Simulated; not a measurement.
```yaml
crystal:
  lattice:
    - [-4.37973, -4.37973, 4.37973]
    - [4.37973, -4.37973, -4.37973]
    - [4.37973, 4.37973, 4.37973]
  atoms:
    - { symbol: Mn, position: [0.25000, 0.75000, 0.25000] }
    - { symbol: Si, position: [0.00074, 0.75000, 0.50152] }
    - { symbol: Si, position: [0.50152, 0.50074, 0.25000] }
    - { symbol: Si, position: [0.25000, 0.50074, 0.50152] }
    - { symbol: Si, position: [0.99848, 0.49848, 0.74922] }
    - { symbol: Si, position: [0.75000, 0.75000, 0.75000] }
    - { symbol: Si, position: [0.50152, 0.75000, 0.00074] }
    - { symbol: Si, position: [0.00074, 0.00152, 0.25000] }
    - { symbol: Si, position: [0.75000, 0.25000, 0.25000] }
    - { symbol: Si, position: [0.49926, 0.25078, 0.49926] }
    - { symbol: Si, position: [0.25000, 0.25000, 0.75000] }
    - { symbol: Si, position: [0.99848, 0.24922, 0.99848] }
    - { symbol: Si, position: [0.74922, 0.49848, 0.99848] }
    - { symbol: Si, position: [0.75078, 0.99926, 0.49926] }
    - { symbol: Si, position: [0.49926, 0.99926, 0.75078] }
    - { symbol: Si, position: [0.25000, 0.00152, 0.00074] }
    - { symbol: C, position: [0.25000, 0.49233, 0.25000] }
    - { symbol: C, position: [0.99940, 0.49940, 0.49946] }
    - { symbol: C, position: [0.50060, 0.25007, 0.25000] }
    - { symbol: C, position: [0.25000, 0.25007, 0.50060] }
    - { symbol: C, position: [0.00054, 0.24993, 0.74993] }
    - { symbol: C, position: [0.74993, 0.50054, 0.74993] }
    - { symbol: C, position: [0.49946, 0.49940, 0.99940] }
    - { symbol: C, position: [0.99233, 0.75000, 0.25000] }
    - { symbol: C, position: [0.75007, 0.00060, 0.25000] }
    - { symbol: C, position: [0.50767, 0.00767, 0.50767] }
    - { symbol: C, position: [0.25000, 0.00060, 0.75007] }
    - { symbol: C, position: [0.99940, 0.99946, 0.99940] }
    - { symbol: C, position: [0.74993, 0.24993, 0.00054] }
    - { symbol: C, position: [0.75007, 0.75000, 0.50060] }
    - { symbol: C, position: [0.50060, 0.75000, 0.75007] }
    - { symbol: C, position: [0.25000, 0.75000, 0.99233] }
```

Spin-polarised.

The calculation used DFT PBE, scalar-relativistic, plane waves, PAW.

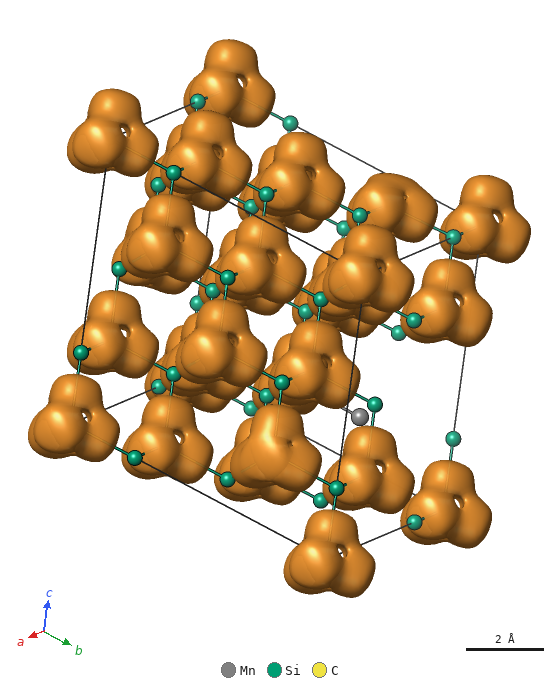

MnSi$_{15}$C$_{16}$ (cell with a defect). Isosurface of the ELF at 0.7 (orange), seen slightly off an axis. Only the valence region is drawn (cores and ρ < 0.01 e/Å³ removed). Sticks mark near contacts.

Identify the bonds, lone pairs and shells in this picture.

The ELF exceeds this value in 16 regions on C in which the atom's valence shell and bonds are merged, counted in one cell of 32 atoms. Any copies at cell faces, edges or corners count once. Along the contacts the grid gives the following. Si–C (1.89 Å): the ELF peaks at about 0.95 between the atoms. Mn–C (1.95 Å): the ELF peaks at about 0.85 in the valence shell of C, 0.7 Å from its nucleus, and is about 0.45 at the midpoint.

Does the calculation make it a metal, or give it a gap?

It has no gap at the Fermi level in this calculation.

Time and hardware: the PBE relaxation behind this (32 atoms in its input) needed 86 s of wall time on 4 threads of Arm Neoverse V1, with a peak memory of 1.2 GiB. Launch command: `dft run input.yaml --threads 4 --pin off --max-ram 8192MiB --backend cpu --events-out ev --progress --plain --runs-dir out`. The host was shared with other jobs. The program was a development build.
